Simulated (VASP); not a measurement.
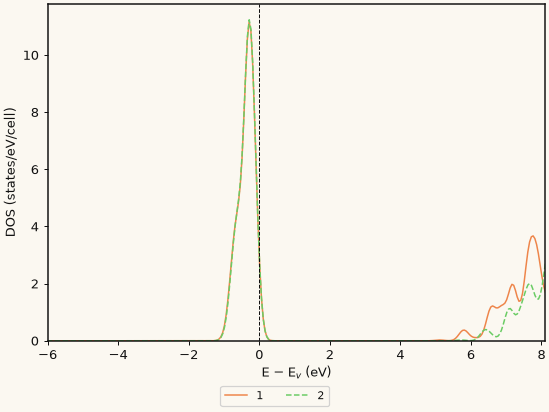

Total densities of states of RbCl, space group I4/mmm (No. 139), 2 atoms in the cell, biaxial (xy) strain −2.7%, by two methods on the same cell. The curves are built from the levels of the k mesh with Gaussians 0.3 eV wide, which also blur the band edges. Each is counted from its own valence-band top.

Question: Which curve is which? The methods: PBE (VASP), r2SCAN (VASP).

Answer: 1 is PBE (VASP); 2 is r2SCAN (VASP). PBE (VASP) gives a gap of 5.11 eV and r2SCAN (VASP) gives a gap of 5.72 eV.

Settings. PBE (VASP): DFT, PBE, plane waves, PAW, 6×6×6 k mesh, 520 eV cutoff, Fermi-Dirac smearing of 0.02 eV (VASP). r2SCAN (VASP): DFT, r2SCAN, plane waves, PAW, 6×6×6 k mesh, 520 eV cutoff (VASP).

Wall-clock times with 2 atoms in the input: PBE single point, 36 s; r2SCAN single point, 1.9 min. They ran on one MPI rank of Intel Xeon Platinum 8488C. This isn't a like-for-like benchmark. The hosts were shared with other jobs, which can slow a run.
